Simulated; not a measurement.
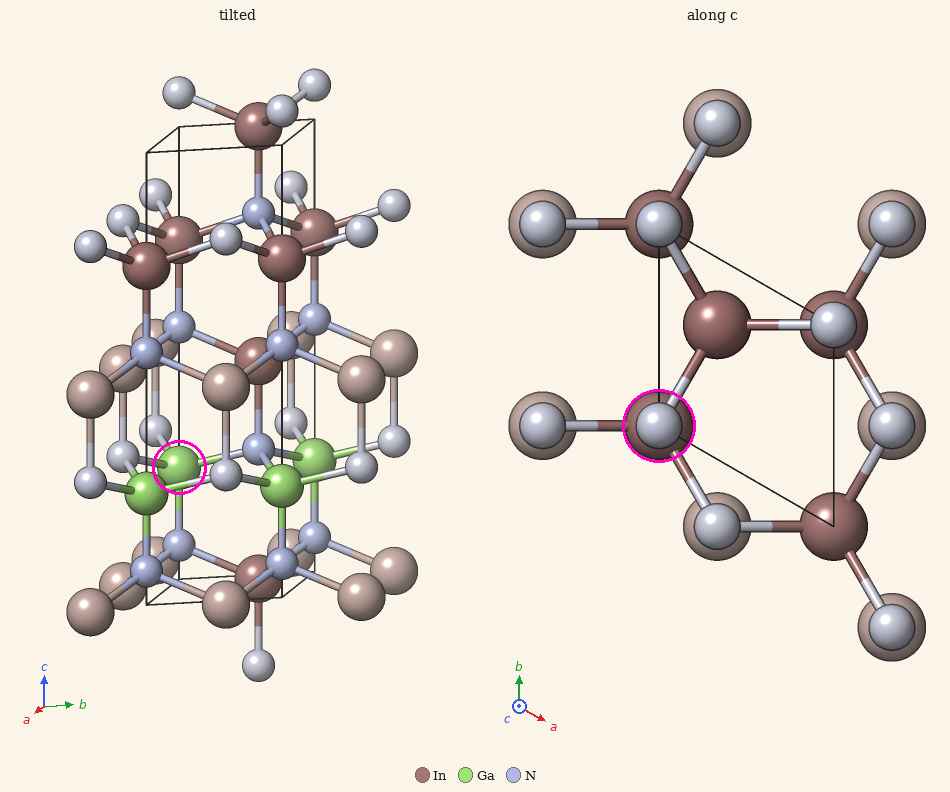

An orthographic ball-and-stick view of the structure, slightly off an axis and along the c axis. The edges of the conventional unit cell are marked. Bonds that leave the box are completed with the atoms at their other ends, in fainter colours.

Cell constants: a = 3.455 Å, b = 3.455 Å, c = 11.249 Å, α = 90.00°, β = 90.00°, γ = 120.00°.

The bonds drawn are Ga–N up to 2.51 Å, In–N up to 2.69 Å (cut-off distances).

Question: Count the atoms and give the formula.

Answer: In₃GaN₄. The cell holds 3 In, 1 Ga, 4 N, counting shared atoms by their share.

Question: What element is marked by the ring, and how is it coordinated?

Answer: It is the only gallium atom in the cell, bonded to four N in a distorted tetrahedral arrangement at about 1.9 to 2.1 Å.

Question: What is the Hermann-Mauguin symbol of the space group?

Answer: P3m1 (No. 156).

Question: Does the bonding give isolated units, chains, sheets or a framework?

Answer: The bonds build a three-dimensional framework.

Provenance: a structure listed in the Materials Project. Earlier steps of the study may have refined or changed the cell and positions. It was run through an electronic-structure code as a DFT input.

Time and hardware: the r2SCAN single point behind this (8 atoms in its input) took 90 s (wall time) on 2 threads of AMD EPYC (Zen 3), with a peak memory of 0.81 GiB. Launch command: `dft run input.yaml --threads 2 --pin off --max-ram 5120MiB --backend cpu --events-out ev --progress --plain --runs-dir out`. The host was shared with other jobs. The program was a development build.
